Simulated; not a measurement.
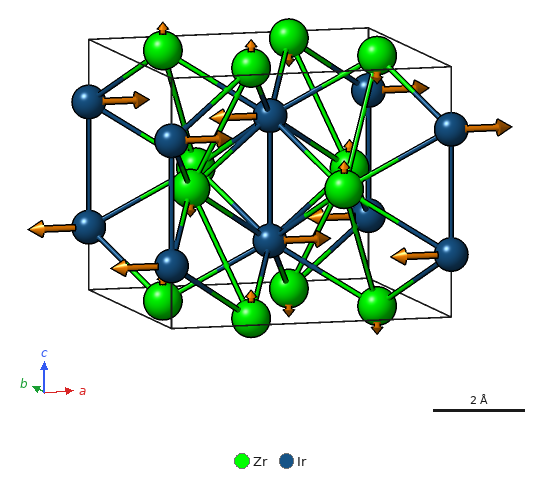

The lowest optical mode of crystalline Zr2Ir, space group I4/mcm (No. 140), at the zone centre. The orange arrows give the relative displacements of the atoms. Style: ball-and-stick. Shown: the conventional cell (2 times the calculation's cell), slightly off an axis. Lengths and directions refer to the drawn axes.

Method: DFT LDA, scalar-relativistic, plane waves, PAW.

Input
```yaml
crystal:
  lattice:
    - [-3.2146768145, 3.2146768145, 2.7856717639]
    - [3.2146768145, -3.2146768145, 2.7856717639]
    - [3.2146768145, 3.2146768145, -2.7856717639]
  atoms:
    - { symbol: Zr, position: [0.6662993993, 0.1662993993, 0.8325987986] }
    - { symbol: Zr, position: [0.3337006007, 0.8337006007, 0.1674012014] }
    - { symbol: Zr, position: [0.8337006007, 0.6662993993, 0.5] }
    - { symbol: Zr, position: [0.1662993993, 0.3337006007, 0.5] }
    - { symbol: Ir, position: [0.75, 0.75, 0.0] }
    - { symbol: Ir, position: [0.25, 0.25, 0.0] }
basis:
  ecutwfc: 420
kpoints:
  mp_grid: { grid: [8, 8, 8] }
hamiltonian:
  xc: lda
scf:
  occupations: { method: fermi_dirac, width: 0.15 }
output:
  eigenvalues: true
phonons:
  method: dfpt
  eigenvectors: true
```

Launched with:
```bash
dft run input.yaml --threads 2 --pin off --max-ram 6144MiB --backend cpu --events-out ev --progress --plain --runs-dir out
```

The frequencies depend somewhat on the k-mesh and the smearing.

Question: Is this crystal at a minimum with respect to the drawn distortion?

Answer: Yes: this softest mode has a real frequency, and so have all others here. That speaks for this wave vector alone: the rest of the zone wasn't checked in this run. This is the E_g mode (doubly degenerate; one member of the set is drawn) at 2.35 THz, the lowest optical level, Raman-active by symmetry. Atoms of one kind move against one another, with no net shift of any sublattice; the kinetic energy is shared as Ir 94 %, Zr 6 %.

Time and hardware: the LDA phonon run behind this needed 13 min of wall time on 2 threads of Intel Xeon at 2.5 GHz (Skylake/Cascade Lake), with a peak memory of 4.1 GiB. The host was shared with other jobs. The program was a development build.
